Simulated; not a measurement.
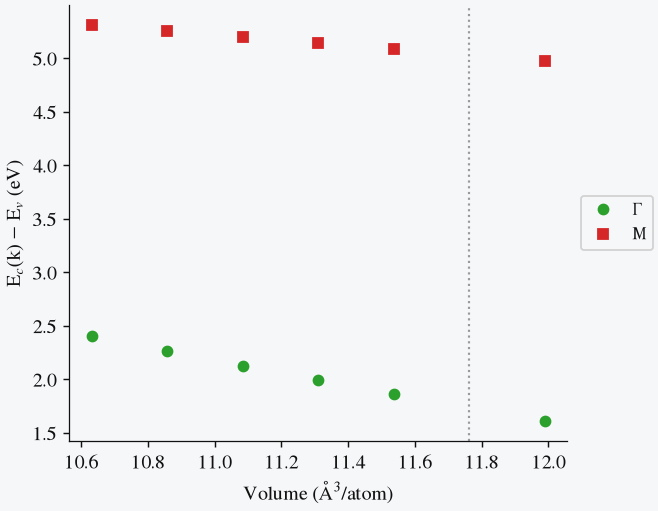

Lowest conduction level at each named k point, counted from the valence-band top at Γ. One run is left out (dotted line).

System: wurtzite GaN, space group P6_3mc, 4 atoms in the cell. The cell is scaled at fixed shape and fractional positions. At 11.31 Å³/atom, a = 3.180 Å, c = 5.166 Å (hexagonal axes). Level of theory: revPBE with D3(BJ) dispersion, built-in PAW, no spin polarisation, no spin-orbit coupling, 10×10×5 k mesh, 420 eV cutoff, Fermi-Dirac smearing of 0.05 eV.

| volume | Γ (eV) | M (eV) |
| --- | --- | --- |
| 10.63 Å³/atom | 2.40 | 5.31 |
| 10.86 Å³/atom | 2.26 | 5.25 |
| 11.08 Å³/atom | 2.13 | 5.20 |
| 11.31 Å³/atom | 1.99 | 5.14 |
| 11.54 Å³/atom | 1.86 | 5.09 |
| 11.99 Å³/atom | 1.61 | 4.97 |

Question: Fill in the row for 11.76 Å³/atom.

Answer: Fits through the other points against the logarithm of the volume give 1.73 eV at Γ and 5.03 eV at M (straight lines). The run itself gives 1.73 and 5.03 eV, within 0.01 eV of the estimates.

Question: Which of these conduction levels is lowest, and does that change?

Answer: The lowest is the one at Γ, over the whole range, so among these points the gap stays direct.

Question: What are the deformation potentials dE/d ln V?

Answer: Straight lines against ln V have slopes of −6.6 eV at Γ and −2.8 eV at M.

The PAW data sets were made with another functional. LDA, GGA and most meta-GGA functionals understate gaps.

Run times: 7 timed runs behind this (revPBE+D3(BJ) single point; inputs of 4 atoms) took 1.5 to 2 s of wall time each (median 1.7 s), on 2 threads of Intel Xeon 6975P-C (Granite Rapids). Launch command: `dft run input.yaml --threads 2 --pin off --max-ram 5120MiB --backend cpu --events-out ev --progress --plain --runs-dir out`. The hosts were shared with other jobs. The program was a development build.
